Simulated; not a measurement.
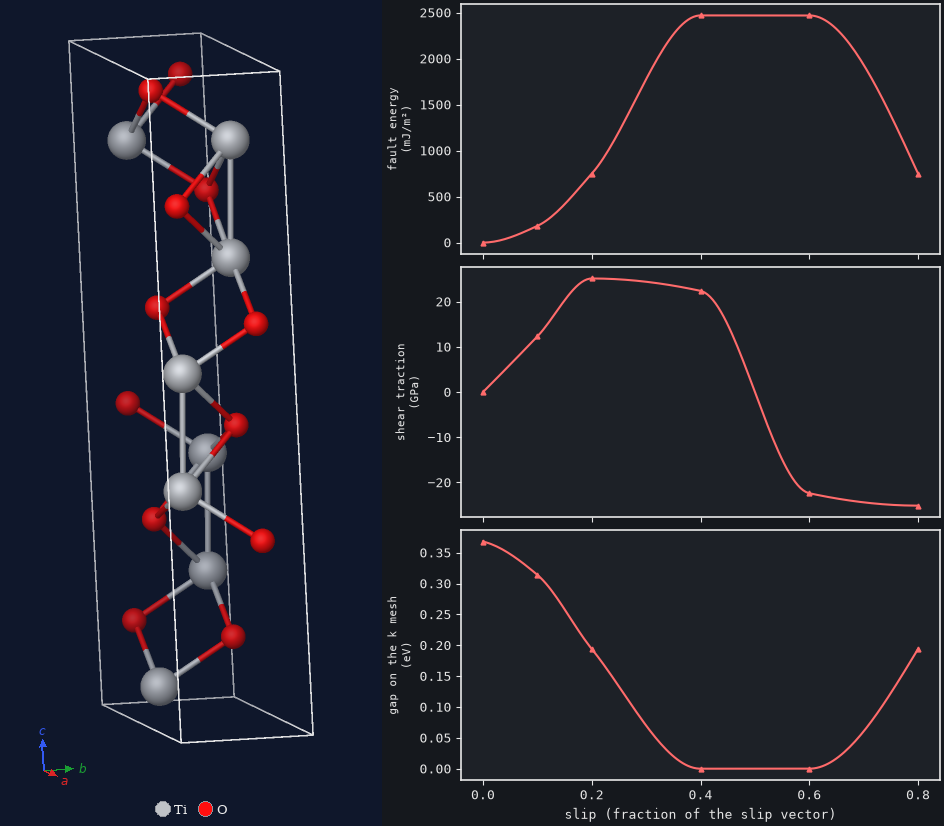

The figure shows the fault energy, shear traction and gap on the k mesh against slip for Ti₂O₃, space group P2_1/m (No. 11). The cell is drawn beside the plot.

Structure:
```xyz
20
Lattice="-5.1566 0.0000 0.0064 0.0000 -3.0078 0.0000 2.1934 0.0000 14.1415" Properties=species:S:1:pos:R:3 pbc="T T T"
Ti   -0.4389   -2.2559    2.8771
Ti   -1.9205   -2.2559    9.9510
Ti   -1.8931   -2.2559   12.5169
Ti   -0.4115   -2.2559    5.4430
Ti   -3.1076   -0.7520    5.1215
Ti    0.5674   -0.7520   12.1890
Ti   -1.5986   -0.7520    0.6134
Ti   -3.0802   -0.7520    7.6874
O    -1.2327   -0.7520    4.2107
O    -2.7143   -0.7520   11.2847
O     0.0557   -0.7520    1.7893
O    -1.4259   -0.7520    8.8632
O    -4.0061   -2.2559    4.1044
O    -0.3311   -2.2559   11.1720
O    -0.9945   -0.7520   13.5340
O     0.4871   -0.7520    6.4600
O    -2.0931   -2.2559    1.7012
O    -3.5747   -2.2559    8.7752
O     1.3887   -2.2559   13.4213
O    -2.2863   -2.2559    6.3537
```

Method: rigid slide of a crystal across a plane by tilting cell vector c, one fault a cell, unrelaxed, by plane-wave density functional theory with PAW datasets, free energies less that of the undisturbed cell; scalar-relativistic. Level: r2SCAN, no spin polarisation.

```json
{"setting": "wave cutoff", "value": "500 eV"}
{"setting": "k mesh", "value": "7×11×3"}
{"setting": "occupations", "value": "Gaussian"}
{"setting": "smearing width", "value": "0.03 eV"}
{"setting": "k shift", "value": "(0, 0, 0) (mesh steps)"}
{"setting": "start", "value": "relaxed"}
{"setting": "height of the cut", "value": "0 (fraction of cell vector c)"}
{"setting": "slip vector", "value": "(0, 1) (multiples of cell vectors a and b)"}
```

The points at slip 0.6 and 0.8 follow from computed ones by symmetry.

> How high is the barrier to slip, and is there a metastable fault?

The highest fault energy among the points, a lower bound to the barrier to rigid slip along this vector, is 2470 mJ/m² at slip 0.4; no local minimum, hence no metastable fault, shows among the points.

> What does the shear traction do across the range?

It goes from 0.00 GPa at slip 0.0 to −25.12 GPa at 0.8, not monotonically, with a high of 25.12 GPa at 0.2.

Caveats: atoms far too close at some points of the scan; gap closes along the scan on a mesh chosen for the insulator; narrow smearing for a metal; no spin polarisation, a magnetic state may lie lower; odd k mesh can miss points on the zone edge.

Cost: 4 of the runs behind this (r2SCAN single point; inputs of 20 atoms) needed 46 s to 3.6 min of wall time each, on 2 threads of Intel Xeon 6975P-C (Granite Rapids). Launch command: `dft run input.yaml --threads 2 --pin off --max-ram 5120MiB --backend cpu --events-out ev --progress --plain --runs-dir out`. The hosts were shared with other jobs. The program was a development build.
